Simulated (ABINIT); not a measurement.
Geometry relaxation of Cu (part 1 of 2)

The run: geometry relaxation of Cu (P6₃/mmc, 2 atoms in the cell). Method and program: Kohn-Sham DFT of a periodic cell, LDA, JTH PAW LDA v2.0, no spin polarisation (ABINIT 10.8.3).

The structure derives from a Materials Project entry.

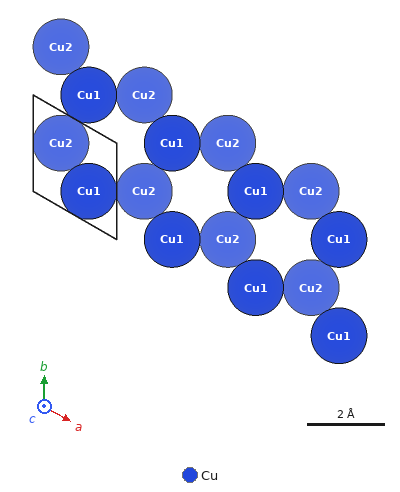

The structure as given in the input (spheres-only view of the cell of the calculation, repeated 4 × 2 × 1, along the c axis; atoms are numbered from 1 in the order of the input).

Input file:
```
# Pseudopotentials
pp_dirpath "./"
pseudos "Cu.LDA_PW-JTH.xml"

# Structure
acell 4.7887486792 4.7887486793 7.7716328581
rprim
     1.0000000000     0.0000000000     0.0000000000
    -0.5000000000     0.8660254038     0.0000000000
     0.0000000000     0.0000000000     1.0000000000
ntypat 1
znucl 29
natom 2
typat 1 1
xred
     0.6666666667     0.3333333333     0.7500000000
     0.3333333333     0.6666666667     0.2500000000
chkprim 0
chksymtnons 0
tolsym 1.0e-6

# Plane-wave basis
ecut 26.0
pawecutdg 48.0

# k points
kptopt 1
ngkpt 12 12 7
nshiftk 1
shiftk 0.0 0.0 0.0

# Exchange and correlation
ixc 7

# Bands and occupations
nband 23
occopt 3
tsmear 0.05 eV

# SCF cycle
nstep 100
tolvrs 1.0e-9

# Output
iomode 3
prtwf 0
prtden 0
prteig 0
prtebands 0
enunit 2

# Relaxation
ionmov 22
ntime 60
tolmxf 0.0005
optcell 2
dilatmx 1.08
ecutsm 0.5
```

Machine: 1 thread of Arm Neoverse V1, 24 GiB of memory available, shared host.

Command:
```bash
abinit run.abi > log 2>&1
```

Log:
```
.Version 10.8.3 of ABINIT
 Symmetries : space group P6_3/m m c (#194); Bravais hP (primitive hexag.)
================================================================================
 Values of the parameters that define the memory need of the present run
     intxc =       0    ionmov =      22      iscf =      17    lmnmax =      18
     lnmax =       6     mgfft =      40  mpssoang =       3    mqgrid =    3001
     natom =       2  nloc_mem =       2    nspden =       1   nspinor =       1
    nsppol =       1      nsym =      24    n1xccc =       1    ntypat =       1
    occopt =       3   xclevel =       1
       mpw =        1254          nfft =       23040          nkpt =          76
 PAW method is used; the additional fine FFT grid is defined by:
   mgfftf=        54    nfftf =     69984
================================================================================
================================================================================

--------------------------------------------------------------------------------
------------- Echo of variables that govern the present computation ------------
--------------------------------------------------------------------------------
 -outvars: echo values of preprocessed input variables --------
            acell      4.7887486792E+00  4.7887486793E+00  7.7716328581E+00 Bohr
              amu      6.35460000E+01
          chkprim           0
      chksymtnons           0
          dilatmx      1.08000000E+00
             ecut      2.60000000E+01 Hartree
           ecutsm      5.00000000E-01 Hartree
           enunit           2
           ionmov          22
                       outvar_i_n : Printing only first  50 k-points.
              ixc           7
                       outvar_i_n : Printing only first  50 k-points.
         kptrlatt       12    0    0      0   12    0      0    0    7
          kptrlen      5.44014300E+01
            natom           2
            nband          23
            ngfft          24      24      40
          ngfftdg          36      36      54
             nkpt          76
            nstep         100
             nsym          24
            ntime          60
           ntypat           1
                       prtocc : prtvol=0, do not print more k-points.
           occopt           3
          optcell           2
        pawecutdg      4.80000000E+01 Hartree
           prtden           0
        prtebands           0
           prteig           0
            prtwf           0
            rprim      1.0000000000E+00  0.0000000000E+00  0.0000000000E+00
                      -5.0000000000E-01  8.6602540380E-01  0.0000000000E+00
                       0.0000000000E+00  0.0000000000E+00  1.0000000000E+00
          spgroup         194
           tolmxf      5.00000000E-04
           tolsym      1.00000000E-06
           tolvrs      1.00000000E-09
           tsmear      1.83746611E-03 Hartree
            typat      1  1
           useylm           1
                       outvars : Printing only first  50 k-points.
           xangst      1.2670483340E+00  7.3153069676E-01  3.0844282479E+00
                      -1.7639256707E-11  1.4630613935E+00  1.0281427493E+00
            xcart      2.3943743396E+00  1.3823926696E+00  5.8287246436E+00
                      -3.3333364240E-11  2.7647853391E+00  1.9429082145E+00
             xred      6.6666666667E-01  3.3333333333E-01  7.5000000000E-01
                       3.3333333333E-01  6.6666666667E-01  2.5000000000E-01
            znucl       29.00000

================================================================================

 chkinp: Checking input parameters for consistency.

================================================================================
== DATASET  1 ==================================================================

--- !DatasetInfo
iteration_state: {dtset: 1, }
dimensions: {natom: 2, nkpt: 76, mband: 23, nsppol: 1, nspinor: 1, nspden: 1, mpw: 1254, }
cutoff_energies: {ecut:  26.0, pawecutdg:  48.0, }
electrons: {nelect:   3.80000000E+01, charge:   0.00000000E+00, occopt:   3.00000000E+00, tsmear:   1.83746611E-03, }
meta: {optdriver: 0, ionmov: 22, optcell: 2, iscf: 17, paral_kgb: 0, }
...

 Exchange-correlation functional for the present dataset will be:
  LDA: Perdew-Wang 92 LSD fit to Ceperley-Alder data - ixc=7
  J.P.Perdew and Y.Wang, PRB 45, 13244 (1992)

 Real(R)+Recip(G) space primitive vectors, cartesian coordinates (Bohr,Bohr^-1):
 R(1)=  4.7887487  0.0000000  0.0000000  G(1)=  0.2088228  0.1205639  0.0000000
 R(2)= -2.3943743  4.1471780  0.0000000  G(2)=  0.0000000  0.2411278  0.0000000
 R(3)=  0.0000000  0.0000000  7.7716329  G(3)=  0.0000000  0.0000000  0.1286731
 Unit cell volume ucvol=  1.5434302E+02 bohr^3
 Angles (23,13,12)=  9.00000000E+01  9.00000000E+01  1.20000000E+02 degrees

 Coarse grid specifications (used for wave-functions):

 getcut: wavevector=  0.0000  0.0000  0.0000  ngfft=  24  24  40
         ecut(hartree)=     30.326   => boxcut(ratio)=   2.02169

 Fine grid specifications (used for densities):

 getcut: wavevector=  0.0000  0.0000  0.0000  ngfft=  36  36  54
         ecut(hartree)=     55.987   => boxcut(ratio)=   2.06287

--- Pseudopotential description ------------------------------------------------
- pspini: atom type   1  psp file is ./Cu.LDA_PW-JTH.xml
 Pseudopotential format is: paw10
 basis_size (lnmax)=  6 (lmn_size= 18), orbitals=   0   0   1   1   2   2
 Spheres core radius: rc_sph= 2.00090475
 Shapefunction is SIN type: shapef(r)=[sin(pi*r/rshp)/(pi*r/rshp)]**2
 Radius for shape functions =  1.80603571
 Compensation charge density is not taken into account in XC energy/potential

   2.76159396E+03                                ecore*ucvol(ha*bohr**3)
--------------------------------------------------------------------------------

================================================================================

=== [ionmov=22] Limited-memory Broyden-Fletcher-Goldfarb-Shanno method
================================================================================

--- Iteration: ( 1/60) Internal Cycle: (1/1)
--------------------------------------------------------------------------------

---SELF-CONSISTENT-FIELD CONVERGENCE--------------------------------------------

--- !BeginCycle
iteration_state: {dtset: 1, itime: 1, icycle: 1, }
solver: {iscf: 17, nstep: 100, nline: 4, wfoptalg: 10, }
tolerances: {tolvrs: 1.00E-09, }
...

     iter   Etot(hartree)      deltaE(h)  residm     nres2
 ETOT  1  -391.32025337025    -3.913E+02 5.752E+01 2.261E+01
 ETOT  2  -396.28582909213    -4.966E+00 2.492E-01 3.997E+01
 ETOT  3  -396.21133190789     7.450E-02 5.660E-02 1.193E+00
 ETOT  4  -396.20984829964     1.484E-03 1.065E-01 6.532E-01
 ETOT  5  -396.20779099304     2.057E-03 2.318E-03 2.097E-01
 ETOT  6  -396.20718782934     6.032E-04 2.816E-03 1.087E-03
 ETOT  7  -396.20719227666    -4.447E-06 9.530E-04 1.380E-04
 ETOT  8  -396.20719190107     3.756E-07 1.242E-03 2.707E-05
 ETOT  9  -396.20719181968     8.140E-08 5.494E-04 3.940E-07
 ETOT 10  -396.20719182047    -7.951E-10 6.126E-04 2.045E-08
 ETOT 11  -396.20719182046     8.583E-12 2.595E-04 2.185E-10

 At SCF step   11       nres2   =  2.19E-10 < tolvrs=  1.00E-09 =>converged.

 Cartesian components of stress tensor (hartree/bohr^3)
  sigma(1 1)=  2.63502516E-04  sigma(3 2)=  0.00000000E+00
  sigma(2 2)=  2.63502507E-04  sigma(3 1)=  0.00000000E+00
  sigma(3 3)=  2.57536274E-04  sigma(2 1)=  1.40086657E-12

--- !ResultsGS
iteration_state: {dtset: 1, itime: 1, icycle: 1, }
comment   : Summary of ground state results
lattice_vectors:
- [  4.7887487,   0.0000000,   0.0000000, ]
- [ -2.3943743,   4.1471780,   0.0000000, ]
- [  0.0000000,   0.0000000,   7.7716329, ]
lattice_lengths: [   4.78875,    4.78875,    7.77163, ]
lattice_angles: [ 90.000,  90.000, 120.000, ] # degrees, (23, 13, 12)
lattice_volume:   1.5434302E+02
convergence: {deltae:  8.583E-12, res2:  2.185E-10, residm:  2.595E-04, diffor: null, }
etotal    :  -3.96207192E+02
entropy   :   0.00000000E+00
fermie    :   2.68380156E-01
cartesian_stress_tensor: # hartree/bohr^3
- [  2.63502516E-04,   1.40086657E-12,   0.00000000E+00, ]
- [  1.40086657E-12,   2.63502507E-04,   0.00000000E+00, ]
- [  0.00000000E+00,   0.00000000E+00,   2.57536274E-04, ]
pressure_GPa:  -7.6940E+00
xred      :
- [  6.6667E-01,   3.3333E-01,   7.5000E-01, Cu]
- [  3.3333E-01,   6.6667E-01,   2.5000E-01, Cu]
cartesian_forces: # hartree/bohr
- [  1.68685730E-28,  -3.24635839E-29,  -0.00000000E+00, ]
- [ -1.68685730E-28,   3.24635839E-29,  -0.00000000E+00, ]
force_length_stats: {min:   1.71781139E-28, max:   1.71781139E-28, mean:   1.71781139E-28, }
...

 Integrated electronic density in atomic spheres:
 ------------------------------------------------
 Atom  Sphere_radius  Integrated_density
    1        2.00090         17.39575026
    2        2.00090         17.39575026

---OUTPUT-----------------------------------------------------------------------

 Cartesian coordinates (xcart) [bohr]
  2.39437433958333E+00  1.38239266956250E+00  5.82872464357500E+00
 -3.33333642399542E-11  2.76478533912500E+00  1.94290821452500E+00
 Reduced coordinates (xred)
  6.66666666666666E-01  3.33333333333333E-01  7.50000000000000E-01
  3.33333333333333E-01  6.66666666666666E-01  2.50000000000000E-01
 Cartesian forces (fcart) [Ha/bohr]; max,rms= 1.68686E-28 9.91779E-29 (free atoms)
  1.68685730043629E-28 -3.24635838797509E-29 -0.00000000000000E+00
 -1.68685730043629E-28  3.24635838797509E-29 -0.00000000000000E+00
 Gradient of E wrt nuclear positions in reduced coordinates (gred)
 -8.07793566946316E-28  5.38529044630877E-28 -0.00000000000000E+00
  8.07793566946316E-28 -5.38529044630877E-28 -0.00000000000000E+00
 Scale of Primitive Cell (acell) [bohr]
  4.78874867920000E+00  4.78874867930000E+00  7.77163285810000E+00
 Real space primitive translations (rprimd) [bohr]
  4.78874867920000E+00  0.00000000000000E+00  0.00000000000000E+00
 -2.39437433965000E+00  4.14717800868750E+00  0.00000000000000E+00
  0.00000000000000E+00  0.00000000000000E+00  7.77163285810000E+00
 Unitary Cell Volume (ucvol) [Bohr^3]=  1.54343021477639E+02
 Angles (23,13,12)= [degrees]
  9.00000000000000E+01  9.00000000000000E+01  1.19999999999554E+02
 Lengths [Bohr]
  4.78874867920000E+00  4.78874867936454E+00  7.77163285810000E+00
 Stress tensor in cartesian coordinates (strten) [Ha/bohr^3]
  2.63502516014910E-04  1.40086656890986E-12  0.00000000000000E+00
  1.40086656890986E-12  2.63502506986632E-04  0.00000000000000E+00
  0.00000000000000E+00  0.00000000000000E+00  2.57536274211628E-04
 Total energy (etotal) [Ha]= -3.96207191820462E+02

--- Iteration: ( 2/60) Internal Cycle: (1/1)
--------------------------------------------------------------------------------

---SELF-CONSISTENT-FIELD CONVERGENCE--------------------------------------------

--- !BeginCycle
iteration_state: {dtset: 1, itime: 2, icycle: 1, }
solver: {iscf: 17, nstep: 100, nline: 4, wfoptalg: 10, }
tolerances: {tolvrs: 1.00E-09, }
...

     iter   Etot(hartree)      deltaE(h)  residm     nres2
 ETOT  1  -396.24290293424    -3.962E+02 6.474E+01 2.880E+01
 ETOT  2  -396.31168934079    -6.879E-02 1.849E-01 6.798E+01
 ETOT  3  -396.20799232630     1.037E-01 3.493E-01 2.029E+00
 ETOT  4  -396.20798961596     2.710E-06 9.196E-02 1.074E-01
 ETOT  5  -396.20791798845     7.163E-05 4.887E-03 3.192E-03
 ETOT  6  -396.20791263714     5.351E-06 2.199E-04 2.956E-04
 ETOT  7  -396.20791255971     7.743E-08 1.473E-04 9.984E-05
 ETOT  8  -396.20791246656     9.315E-08 1.408E-05 2.963E-07
 ETOT  9  -396.20791246818    -1.615E-09 2.359E-05 2.694E-09
 ETOT 10  -396.20791246819    -1.006E-11 5.606E-06 2.633E-09
 ETOT 11  -396.20791246819     8.527E-13 4.175E-06 2.554E-10

 At SCF step   11       nres2   =  2.55E-10 < tolvrs=  1.00E-09 =>converged.

 Cartesian components of stress tensor (hartree/bohr^3)
  sigma(1 1)=  1.37692664E-04  sigma(3 2)=  0.00000000E+00
  sigma(2 2)=  1.37692655E-04  sigma(3 1)=  0.00000000E+00
  sigma(3 3)=  1.28461967E-04  sigma(2 1)=  1.46699255E-12

--- !ResultsGS
iteration_state: {dtset: 1, itime: 2, icycle: 1, }
comment   : Summary of ground state results
lattice_vectors:
- [  4.7508933,   0.0000000,   0.0000000, ]
- [ -2.3754466,   4.1143943,   0.0000000, ]
- [  0.0000000,   0.0000000,   7.7115885, ]
lattice_lengths: [   4.75089,    4.75089,    7.71159, ]
lattice_angles: [ 90.000,  90.000, 120.000, ] # degrees, (23, 13, 12)
lattice_volume:   1.5073879E+02
convergence: {deltae:  8.527E-13, res2:  2.554E-10, residm:  4.175E-06, diffor: null, }
etotal    :  -3.96207912E+02
entropy   :   0.00000000E+00
fermie    :   2.79456819E-01
cartesian_stress_tensor: # hartree/bohr^3
- [  1.37692664E-04,   1.46699255E-12,   0.00000000E+00, ]
- [  1.46699255E-12,   1.37692655E-04,   0.00000000E+00, ]
- [  0.00000000E+00,   0.00000000E+00,   1.28461967E-04, ]
pressure_GPa:  -3.9605E+00
xred      :
- [  6.6667E-01,   3.3333E-01,   7.5000E-01, Cu]
- [  3.3333E-01,   6.6667E-01,   2.5000E-01, Cu]
cartesian_forces: # hartree/bohr
- [ -0.00000000E+00,   5.23556092E-28,  -0.00000000E+00, ]
- [ -0.00000000E+00,  -5.23556092E-28,  -0.00000000E+00, ]
force_length_stats: {min:   5.23556092E-28, max:   5.23556092E-28, mean:   5.23556092E-28, }
...

 Integrated electronic density in atomic spheres:
 ------------------------------------------------
 Atom  Sphere_radius  Integrated_density
    1        2.00090         17.40261885
    2        2.00090         17.40261885

---OUTPUT-----------------------------------------------------------------------
```
